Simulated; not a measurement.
## A series of single points on W

System: W (Im-3m, 1 atom in the cell).
Method: DFT PBE, scalar-relativistic, plane waves, PAW, no spin polarisation.

The 6 runs differ only in the geometry, by an even scaling of the cell at fixed fractional positions. The structure derives from an entry of the Crystallography Open Database.

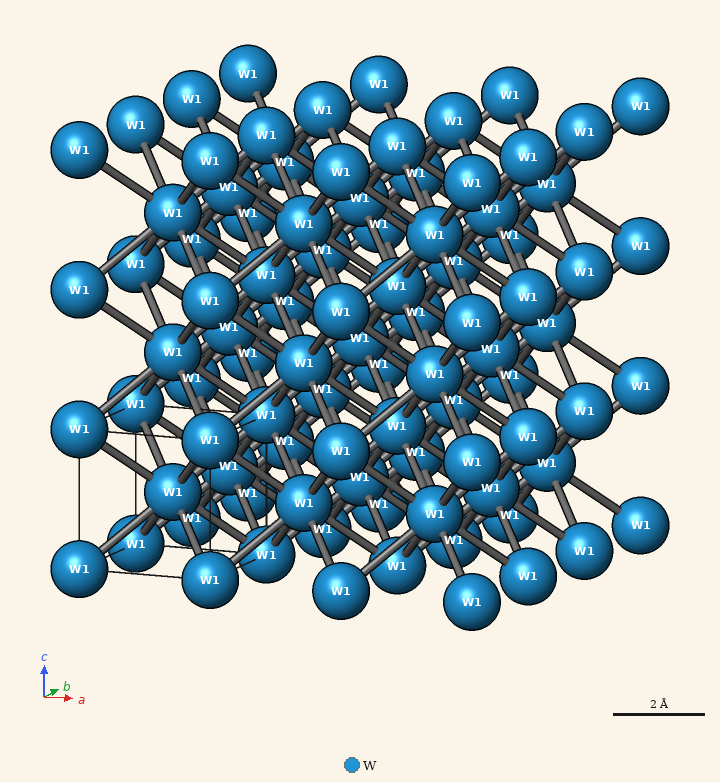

Figure 1. The structure of run 4 (ball-and-stick view of the cell 2 times as large as that of the calculation, set on its symmetry axes, repeated 3 × 3 × 3, seen slightly off an axis; atoms are numbered from 1 in the order of the input). An atom can appear more than once, as a periodic image.

### Input of run 4
```yaml
crystal:
  lattice:
    - [-1.5756980306, 1.5756980306, 1.5756980306]
    - [1.5756980306, -1.5756980306, 1.5756980306]
    - [1.5756980306, 1.5756980306, -1.5756980306]
  atoms:
    - { symbol: W, position: [0.0, 0.0, 0.0] }
basis:
  ecutwfc: 420
kpoints:
  mp_grid: { grid: [18, 18, 18] }
hamiltonian:
  xc: pbe
scf:
  occupations: { method: gaussian, width: 0.1 }
output:
  forces: true
  stress: true
  eigenvalues: true
```

Command:
```bash
dft run input.yaml --threads 1 --pin off --max-ram 2560MiB --backend cpu --events-out ev --progress --plain --runs-dir out
```

Lattice vectors (Å) and fractional positions of run 4:
```
  -1.575698    1.575698    1.575698
   1.575698   -1.575698    1.575698
   1.575698    1.575698   -1.575698
W   0.000000  0.000000  0.000000
```

Run 2 differs from it as follows:
```diff
-    - [-1.5756980306, 1.5756980306, 1.5756980306]
-    - [1.5756980306, -1.5756980306, 1.5756980306]
-    - [1.5756980306, 1.5756980306, -1.5756980306]
+    - [-1.542515529, 1.542515529, 1.542515529]
+    - [1.542515529, -1.542515529, 1.542515529]
+    - [1.542515529, 1.542515529, -1.542515529]
```

### Results, with one run withheld

| run | volume per atom (Å³) | free energy per atom, from the lowest run given (meV) | pressure (GPa) |
| --- | --- | --- | --- |
| 1 | 14.197 | 262.50 | 50.66 |
| 2 | 14.681 | ? | ? |
| 3 | 15.165 | 48.64 | 21.56 |
| 4 | 15.649 | 1.52 | 9.93 |
| 5 | 16.617 | 0.00 | −8.45 |
| 6 | 17.101 | 36.66 | −15.63 |

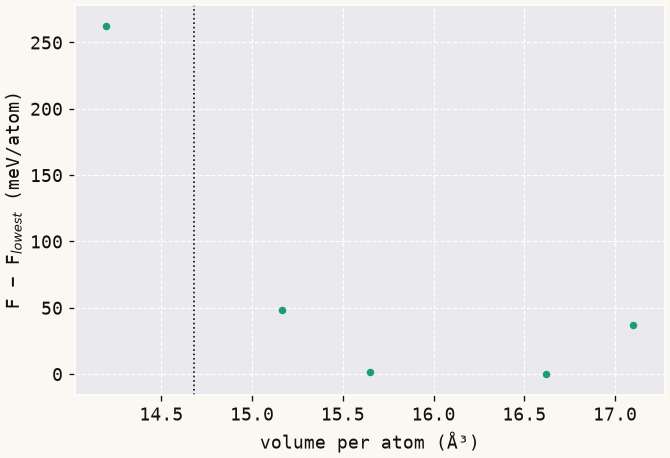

Figure 2. Free energy per atom of the runs given; the dotted line marks run 2.

Estimate the energy of run 2 from the others.

A cubic polynomial in V^(−2/3) (the Birch–Murnaghan form), fitted to the 5 runs given, misses them by at most 0.08 meV per atom. With x = V^(−2/3) − 0.15957 Å⁻², it reads F = −0.72811 + 8346.3 x + 1.4133e+06 x² + 7.0257e+05 x³ (meV per atom). At run 2 it gives 133.39 meV per atom, and the run itself gives 133.65. The slope of the fit gives a pressure −dF/dV of 35.02 GPa there, and the run prints 35.04 GPa. The fit has its minimum at 16.135 Å³ per atom, where V d²F/dV² gives 305 GPa: the bulk modulus at this level, since symmetry fixes the shape and the positions.

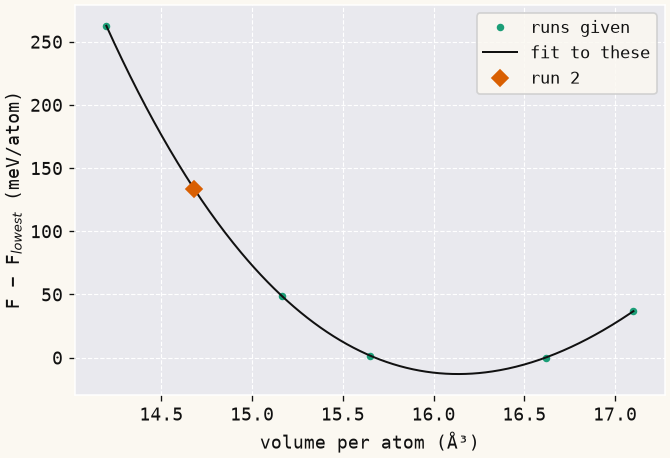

Figure 3. The fit and the withheld run.

### Output, shortened to warnings, some set-up lines, iterations and results (run 2)
```
Basis set: ecut = 420 eV, 321 PW (Γ), exchange–correlation on 36×36×36 points (8 copies of the dense FFT grid, shifted against one another)
Symmetry: 48 space group operations
k-points: 195 of 5832
Initial density: superposition of atomic densities (neutral atoms: chi_scale 0, normalization atom), corrected by the library's trained network
[...]
SCF iter   1: F=—  HF=-10384.673195 eV  |F-HF|=—  |Δ(HF+E_count)|=         —  Δρ=1.94e-3  dr2=1.55e-4  ethr=1.77e-3  ⟨swp⟩=5.0  Hψ=11278  notcnv=0
SCF iter   2: F=—  HF=-10384.672948 eV  |F-HF|=—  |Δ(HF+E_count)|=   2.47e-4  Δρ=1.01e-3  dr2=4.45e-5  ethr=1.11e-6  ⟨swp⟩=2.7  Hψ=5056  notcnv=0
SCF iter   3: F=—  HF=-10384.672981 eV  |F-HF|=—  |Δ(HF+E_count)|=   3.31e-5  Δρ=3.45e-4  dr2=1.48e-5  ethr=3.18e-7  ⟨swp⟩=2.0  Hψ=3502  notcnv=0
SCF iter   4: F=—  HF=-10384.672975 eV  |F-HF|=—  |Δ(HF+E_count)|=   5.64e-6  Δρ=1.71e-4  dr2=3.54e-6  ethr=1.06e-7  ⟨swp⟩=2.0  Hψ=3146  notcnv=0
SCF iter   5: F=—  HF=-10384.672974 eV  |F-HF|=—  |Δ(HF+E_count)|=   1.58e-6  Δρ=5.34e-5  dr2=3.47e-7  ethr=2.53e-8  ⟨swp⟩=2.0  Hψ=3448  notcnv=0
SCF iter   6: F=-10384.672973 eV  HF=-10384.672973 eV  |F-HF|=4.95e-8  |Δ(HF+E_count)|=   1.28e-7  Δρ=2.22e-5  dr2=6.09e-8  ethr=7.14e-10  ⟨swp⟩=5.1  Hψ=9944  notcnv=0
SCF 1 converged in 6 iterations: F = -10384.672973 eV  dr2 = 6.09e-8
SCF converged after 6 iterations
Free energy (F): -10384.672973 eV
Harris-Foulkes:  -10384.672973 eV  (|F-HF|=4.95e-8)
Internal energy: -10384.669236 eV  (E = F + TS)
E sigma→0 (E₀):  -10384.671105 eV
Entropy (-TS):   -0.003737 eV (-3.737 meV/atom)
Fermi energy:    24.644982 eV
--- Per-component energies (eV) ---
  E_band       = -53.843405
  E_kinetic    = 454.667780
  E_local      = -545.093522  (includes V_loc(G=0)·N_el)
  E_nonlocal   = 0.798304
  E_hartree    = 201.047434
  E_xc         = -268.549604
  E_vxc        = -240.920563  (∫ρ·V_xc dr)
  E_paw        = -8562.869200  (= ΣΔE_a)
  E_vpaw       = -125.383393  (= ΣTr[D̂ρ^β])
  E_aug_tail   = -0.000054  (compensation charges beyond the density's cutoff)
  E_ewald      = -1664.670374
  E_smearing   = -0.003737  (= −TS)
  E_closure    = -0.000000  (closes the sum)
  Σ components = -10384.672973   (vs F -10384.672973, Δ=0.00e0)
--- Forces (eV/Å), atoms counted from 1 ---
  atom   1  W      0.00000000    -0.00000000     0.00000000
  max |Σ_I F_I| component: 2.96e-31 eV/Å
--- Stress (GPa, compression-positive) ---
       35.040627      -0.000000      -0.000000
       -0.000000      35.040627      -0.000000
       -0.000000      -0.000000      35.040627
  P = ⅓ Tr σ = 35.0406 GPa (350.406 kbar)
```

Notes: Spin–orbit coupling is left out, which matters for W.

Timing: 6 timed runs behind this (PBE single point) took 1.3 to 1.5 s of wall time each (median 1.4 s), on one thread of Intel Xeon Platinum 8488C (Sapphire Rapids). The hosts were shared, so the times are rough. The program was a development build.
